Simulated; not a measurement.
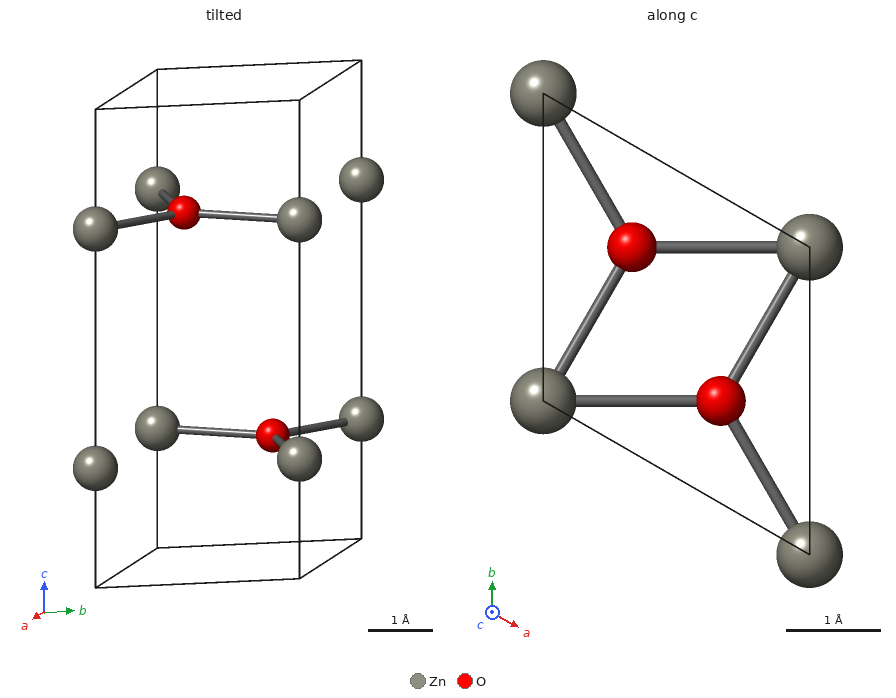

The figure gives a ball-and-stick picture of the atoms, viewed slightly off an axis and along the c axis. The conventional unit cell is drawn as a box. Cell: a = 3.28 Å, b = 3.28 Å, c = 7.65 Å, α = 90.00°, β = 90.00°, γ = 120.00°.

The starting point was a structure listed in the Materials Project. Earlier steps of the study, as a rule a relaxation of our own, may have changed the cell and positions, so they can lie some per cent off the listed ones. It was the input of a calculation with the program.

Notes on the structure:

Answer. The structure is one of ZnO. It belongs to space group P6_3/mmc (No. 194) and has a primitive hexagonal lattice. The cell comprises 2 formula units: 2 Zn, 2 O. About every Zn there are three O in a trigonal planar arrangement at about 1.9 Å. O bonds to three Zn in a trigonal planar arrangement at about 1.9 Å. The contacts within bonding distance build ZnO layers parallel to (001).

The numbers come from DFT PBE, scalar-relativistic, plane waves, PAW, using a kinetic-energy cutoff of 420 eV, a 12×12×4 mesh of k-points, Gaussian smearing of 0.02 eV, no spin polarisation.

Is the electronic structure metallic or gapped?

Answer. A semiconductor at this level, with a gap of 0.92 eV, direct.

State the Bader charges by element.

Answer. Zn +1.20 e; O -1.20 e.

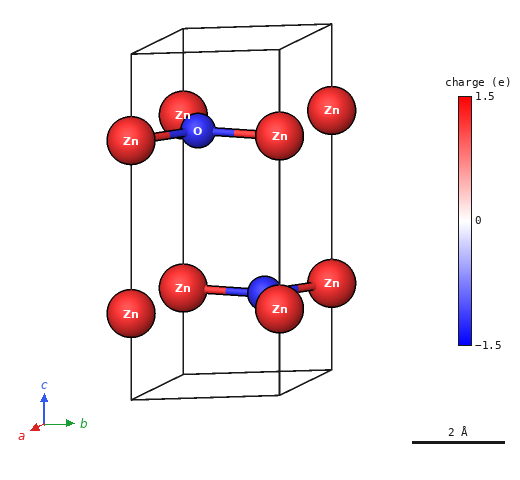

The atoms coloured by those charges. The run's cell of 4 atoms is drawn.

Is this an equilibrium geometry for the method given?

Answer. Yes. All forces vanish to within 0.01 eV/Å. The pressure is 0.0 GPa, close to zero.

Time and hardware: a run of the PBE single point behind this (4 atoms in its input) took 2.4 min of wall time on one thread of Intel Xeon at 2.5 GHz (Skylake/Cascade Lake), with a peak memory of 0.45 GiB. The command was `dft run input.yaml --threads 1 --pin off --max-ram 2560MiB --backend cpu --events-out ev --progress --plain --runs-dir out`. The host was shared, so the time is rough. The program was a development build.
